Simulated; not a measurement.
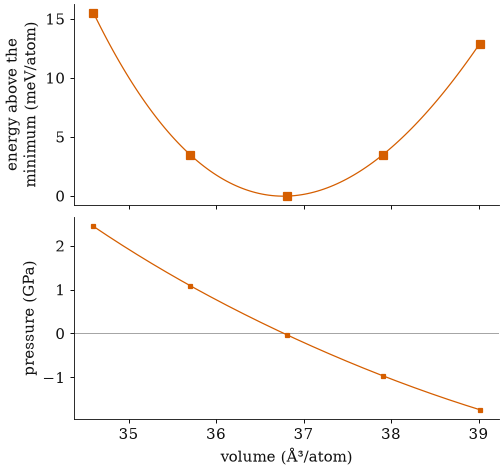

The plot gives the computed energy above the minimum and pressure against volume for HgTe, space group F-43m (No. 216).

Cell as given: a = 4.704 Å, b = 4.704 Å, c = 4.704 Å, α = 60.00°, β = 60.00°, γ = 60.00°; 2 atoms.

Computed with an electronic-structure code: third-order Birch-Murnaghan fit to density functional energies at scaled volumes of the given relaxed cell, shape and atoms relaxed at each volume (as far as symmetry leaves them free); energies count from the fitted minimum; plane waves with PAW datasets, Γ-centred k mesh. Level: PBE, no spin polarisation.

```json
{"setting": "wave cutoff", "value": "420 eV"}
{"setting": "k mesh", "value": "12×12×12"}
{"setting": "occupations", "value": "Gaussian"}
{"setting": "smearing width", "value": "0.1 eV"}
```

What equilibrium volume and bulk modulus follow from the curve?

A third-order Birch–Murnaghan fit gives V0 = 36.77 Å³/atom, B0 = 34.2 GPa and B′ = 5.2.

What does the pressure do across the range?

It falls from 2.44 GPa at volume 34.598 Å³/atom to −1.74 GPa at 39.015 Å³/atom, and changes sign near 36.8 Å³/atom.

Is there a gap?

No, the levels on the k mesh show a metal at every point.

Note: the gap is small or closes, and spin-orbit coupling could change it.

Wall-clock times with 2 atoms in the input, where recorded: PBE cell relaxation, 15 s on 2 threads of Arm Neoverse V1; PBE single point (4 runs), 13 to 21 s each on one thread of AMD EPYC (Zen 3). This isn't a like-for-like benchmark. The hosts were shared, and the program was a development build.
